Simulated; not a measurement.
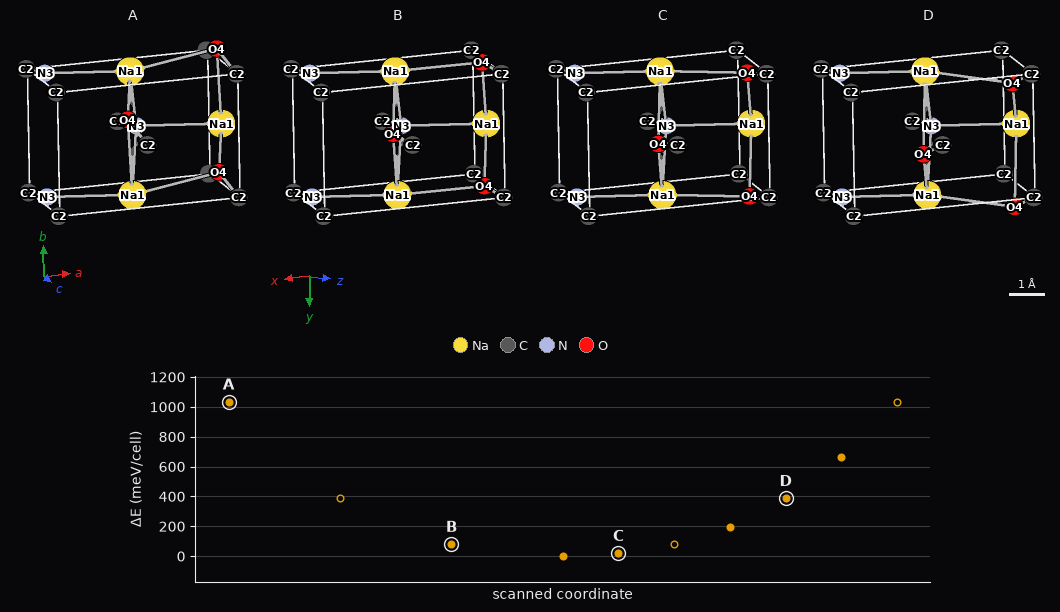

Frames of a one-coordinate scan of a crystal of NaCNO (Cm). Hollow markers are points alike by symmetry, not computed again. A ball-and-stick model of the conventional cell (2 times the calculation's cell), seen along the c axis, with a slight tilt. Lengths and directions refer to the drawn axes.

The calculation used an electronic-structure code, DFT PBE+D3(BJ), scalar-relativistic, plane waves, PAW. Settings: plane-wave cutoff 420 eV; k-point mesh 8 × 8 × 6; occupations gaussian; smearing width 0.05 eV; no spin polarisation. Energies (free energies at the smearing named) are counted from the relaxed crystal.

Question: Which coordinate changes from frame to frame?

Answer: O4 (one in each cell of 4 atoms) is moved along Cartesian [0 1 0], all else fixed. In the frames the displacement is −0.60 Å (A), −0.20 Å (B), 0.10 Å (C), 0.40 Å (D). Of the computed points the lowest is at the displacement 0.00 Å, 0 meV/cell. The end points stand at 1032 meV/cell (−0.60 Å) and 1032 meV/cell (0.60 Å). A fit over the points gives a curvature at zero of about 4 eV/Å². The well is symmetric. The distortion takes the space group from Cm to P1.

Run times: 7 of the runs behind this (PBE+D3(BJ) single point; inputs of 4 atoms) took 14 to 24 s of wall time each (median 15 s), on one thread of Arm Neoverse V2. Launch command: `dft run input.yaml --threads 1 --pin off --max-ram 2560MiB --backend cpu --events-out ev --progress --plain --runs-dir out`. The hosts were shared, and the program was a development build.
